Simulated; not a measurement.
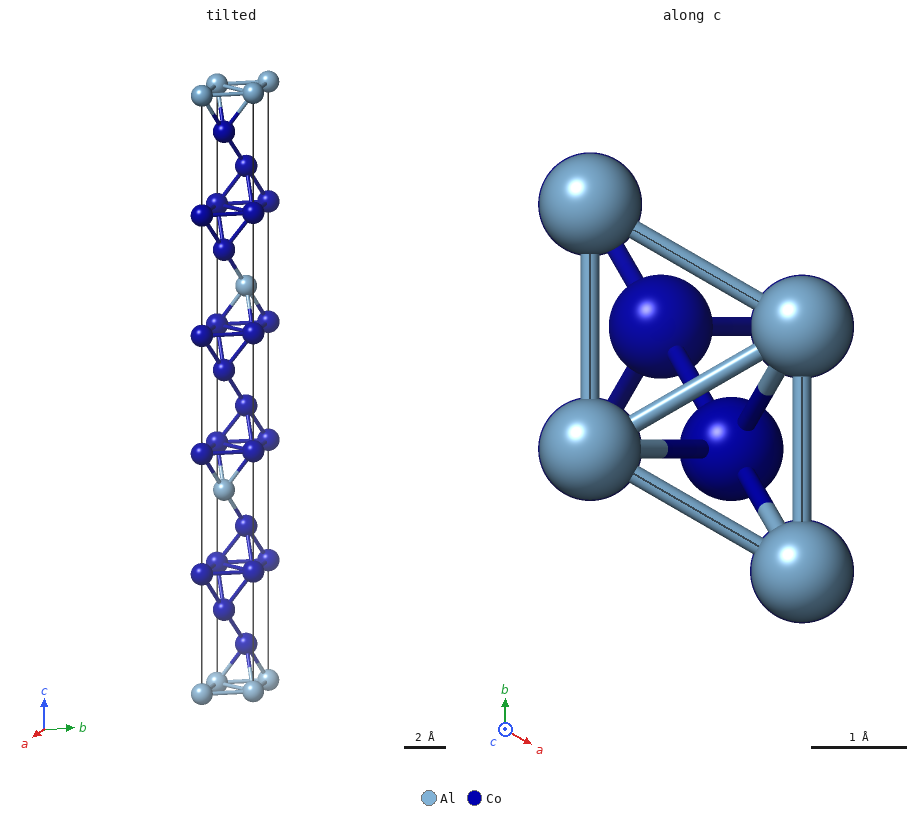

Ball-and-stick model, viewed slightly off an axis and along the c axis. The wireframe shows the conventional unit cell. Cell: a = 2.58 Å, b = 2.58 Å, c = 30.04 Å, α = 90.00°, β = 90.00°, γ = 120.00°.

The structure was taken from a structure listed in the Materials Project. Earlier steps of the study may have refined or changed the cell and positions. An electronic-structure calculation with the program was run on it.

> Caption:

Formula: AlCo4. The symmetry is that of R-3m (No. 166), on a rhombohedral (trigonal R) lattice. With Z = 3, the cell contains 3 Al, 12 Co. The coordination shell of Al holds six Al and six Co in a cuboctahedral arrangement (about 2.6 Å to Al, 2.5 Å to Co). Co takes two kinds of site: 6c with nine Co and three Al in a cuboctahedral arrangement (about 2.5 to 2.6 Å to Co, 2.5 Å to Al); 6c with twelve Co in a cuboctahedral arrangement at about 2.5 to 2.6 Å. The bonds build a three-dimensional framework.

Electronic-structure method: DFT PBE, scalar-relativistic, plane waves, PAW. Parameters: 420 eV cutoff, k-points about 0.16 Å⁻¹ apart, Gaussian smearing of 0.1 eV, collinear spins.

> Which atoms carry magnetic moments in this run, and how do they order?

The state reached is ferromagnetic. Sizes: Co 1.4 to 1.8 μB; net moment 6.0 μB in the run's cell of 5 atoms.

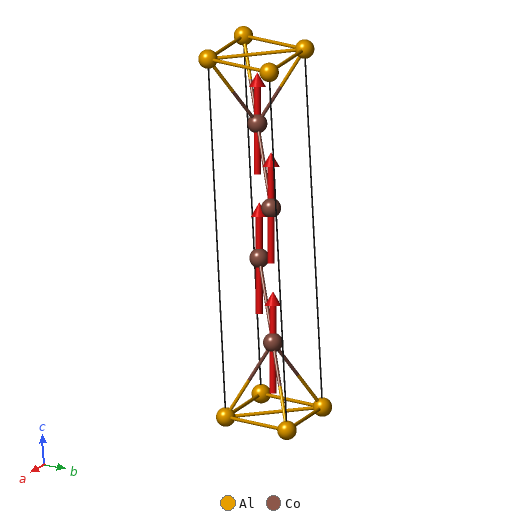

Site moments above 0.25 μB as arrows, small induced ones on non-metal atoms left out (red along the largest or up, blue against, purple across). The run's cell of 5 atoms is drawn in a reduced setting, so axes and origin can differ from the first picture.

> What does the calculation say: metal or gapped?

No gap: in this calculation bands cross the Fermi level.

> Give the Bader charge of each element.

Al +1.42 e; Co -0.71 to +0.01 e.

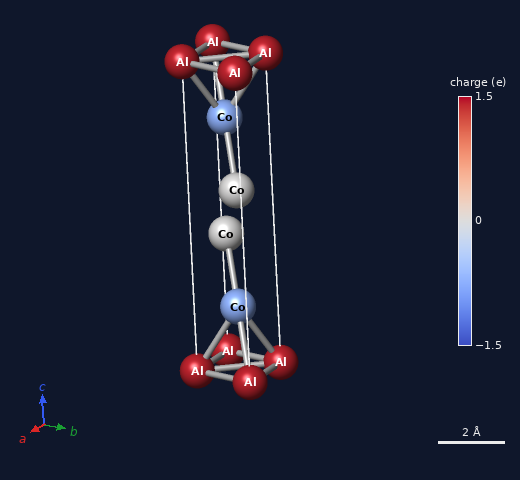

The atoms coloured by those charges. The run's cell of 5 atoms is drawn in a reduced setting, so axes and origin can differ from the first picture.

> Is the geometry at rest?

Yes. All forces vanish to within 0.01 eV/Å. The pressure is 0.0 GPa, close to zero.

Run time: the run behind this (5 atoms in its input, 3 SCF iterations) took 2.3 min of wall time on 4 threads of Arm Neoverse V1, with a peak memory of 2.3 GiB. Command: `dft run input.yaml --threads 4 --pin off --max-ram 8192MiB --backend cpu --events-out ev --progress --plain --runs-dir out`. The host was shared, so the time is rough. The program was a development build.
